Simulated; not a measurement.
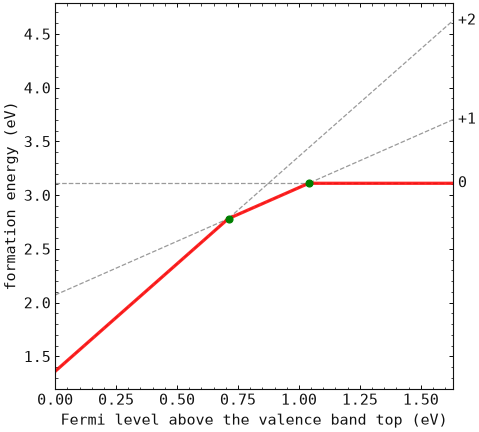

Formation energy of each charge state against the Fermi level for substitution (removed Al, added P) in AlGaP₂. The thick line follows the lowest charge state; the axis spans the host's computed gap.

The stable charge changes at 0.71 eV (+2/+1) and 1.04 eV (+1/0) above the valence band top. Of the charges run, the lowest is +2 at the valence band top, +1 at mid-gap and 0 at the conduction band bottom, 1.63 eV higher. With the Fermi level at mid-gap the formation energy is 2.9 eV against the elements' standard states.

Method: charge states of a point defect in a periodic supercell, each relaxed, energies over the elements' standard states with the Fermi level at the host's valence band top, point-charge and potential alignment terms added, no band filling term, levels over that top; plane waves with PAW datasets; energies extrapolated to zero smearing. Level: PBE, allowed.

host atoms in supercell 32; wave cutoff 420 eV; k mesh 2×2×2; occupations Gaussian; smearing width 0.01 eV; k shift (0.5, 0.5, 0.5) (mesh steps); start displacement 0 Å; defect kind substitution; removed element Al; added element P; defect place (0.5, 0.5, 0.5) (fraction of the host cell vector); host gap 1.632 eV; static dielectric xx yy zz (11.58, 11.58, 11.63).

Cell as given: a = 3.896 Å, b = 3.896 Å, c = 5.502 Å, α = 90.00°, β = 90.00°, γ = 90.00°; 4 atoms.

Keep in mind: a crossing between the sampled k points may be missed; charged cell in a neutralising background; coarse k mesh; fractional moment from partly filled bands; narrow smearing for a metal; potential alignment in doubt; small supercell; symmetry that the supercell leaves at the site kept.

Wall times with 32 atoms in the input: PBE single point, 7.1 s on 4 threads of Arm Neoverse V2; PBE relaxation (3 runs), 55 s to 2.7 min each on 4 threads of Arm Neoverse V1. Launch command: `dft run input.yaml --threads 4 --pin off --max-ram 6144MiB --backend cpu --events-out ev --progress --plain --runs-dir out`. This isn't a like-for-like benchmark. The machines were shared, so the times are rough. The program was a development build.
